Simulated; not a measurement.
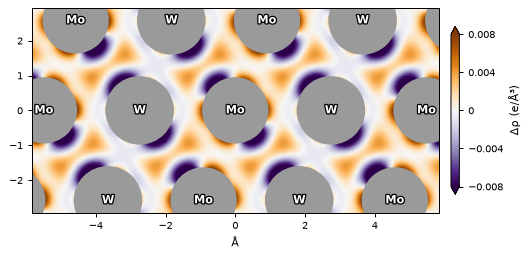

MoW: difference of two self-consistent densities at the same geometry, ρ(r2SCAN) − ρ(PBE), on the (111) plane of the conventional cell. Grey discs cover the cores, where the PAW densities can't be compared. Cores are masked to 1.0 Å (Mo) and 1.0 Å (W).

Space group Cmmm. Spin-orbit coupling, left out here, splits and shifts the levels of such heavy elements, by tenths of an eV up to several eV. The cell comes from a database of computed structures, not from a measurement.

Both runs: unnamed code, scalar-relativistic, plane waves and PAW, same cutoff, k-points and PAW files (made with PBE).

```
Mo W
1.0
     3.15857    0.00000    0.00000
     0.00000    4.46860    0.00000
     0.00000    0.00000    4.48659
Mo W
2 2
Direct
  0.00000 0.00000 0.00000
  0.50000 0.50000 0.00000
  0.00000 0.50000 0.50000
  0.50000 0.00000 0.50000
```

**What differs between the two levels of theory?**

Against PBE, and outside the masked cores, the largest gain lies at the edge of the masked core of Mo, and the largest loss lies at the edge of the masked core of W.
- Bader charges are Mo +0.08 and W −0.08 e with PBE and Mo +0.11 and W −0.11 e with r2SCAN. Among metals such charges hang on how the charge between the atoms is shared out.
- At this volume the pressure is 2 GPa with PBE and −1 GPa with r2SCAN.

Cost: of two timed runs behind this (inputs of 2 atoms), the shorter took 29 s of wall time and the longer 37 s, on one thread of Arm Neoverse V1. Launch command: `dft run input.yaml --threads 1 --pin off --max-ram 2560MiB --backend cpu --events-out ev --progress --plain --runs-dir out`. The hosts were shared, so the times are rough. The program was a development build.
